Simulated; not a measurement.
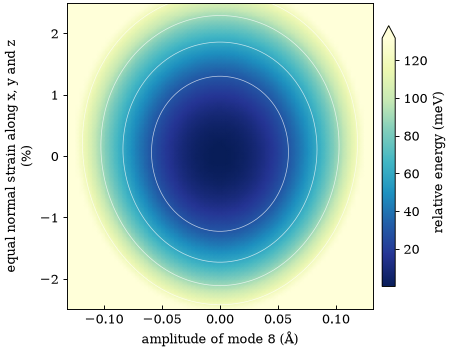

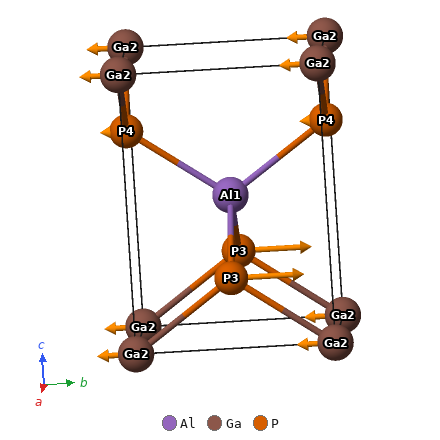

Energy landscape of AlGaP₂ (P-4m2, No. 115; 4 atoms in the cell). The energy is mapped over a normal mode and a strain (zone-centre modes of the 4-atom cell of this scan) (x along [1 0 0], y along [0 1 0], z along [0 0 1] of the conventional cell). First axis: amplitude of mode 8 (334 cm⁻¹), largest displacement in the unstrained cell. Second axis: equal normal strain along x, y and z. Nothing is relaxed (the pattern is fixed in fractional coordinates). Grid: 7 × 7 points; 28 points were computed and 21 follow by symmetry. Points are written as (first, second). Energies are in meV per cell, from the lowest grid point. Computed with DFT PBE, scalar-relativistic, plane waves, PAW. Settings: cutoff 420 eV, k-mesh 8×8×6 in the order of the run's cell vectors, gaussian smearing 0.05 eV, no spin polarisation.

Drawn: a smooth colour map with a few white contour lines, one colour for all values above the top of the scale. Between grid points the surface is interpolated. The second picture is the structure at the lowest point

Summarise what can be read from the map.

The lowest grid point is at (0.000 Å, 0.00 %). It is the only kind of minimum in the scanned range. The highest grid point, (−0.132 Å, −2.50 %), lies 305 meV above the lowest. The gap on the k-mesh is 1.7 eV at the lowest point and runs from 1.2 to 1.7 eV over the map.

The values on the grid:

| second ↓, first → | −0.132 | −0.088 | −0.044 | 0.000 | 0.044 | 0.088 | 0.132 |
| --- | --- | --- | --- | --- | --- | --- | --- |
| 2.50 | 235 | 163 | 121 | 107 | 121 | 163 | 235 |
| 1.67 | 184 | 109 | 64 | 49 | 64 | 109 | 184 |
| 0.83 | 155 | 75 | 28 | 12 | 28 | 75 | 155 |
| 0.00 | 150 | 67 | 17 | 0 | 17 | 67 | 150 |
| −0.83 | 172 | 84 | 31 | 14 | 31 | 84 | 172 |
| −1.67 | 223 | 130 | 74 | 56 | 74 | 130 | 223 |
| −2.50 | 305 | 206 | 148 | 128 | 148 | 206 | 305 |

Time for the 28 points that were run: 19 min on 1 thread of Arm Neoverse N1, on a shared host.

PAW datasets: the set soft_1.
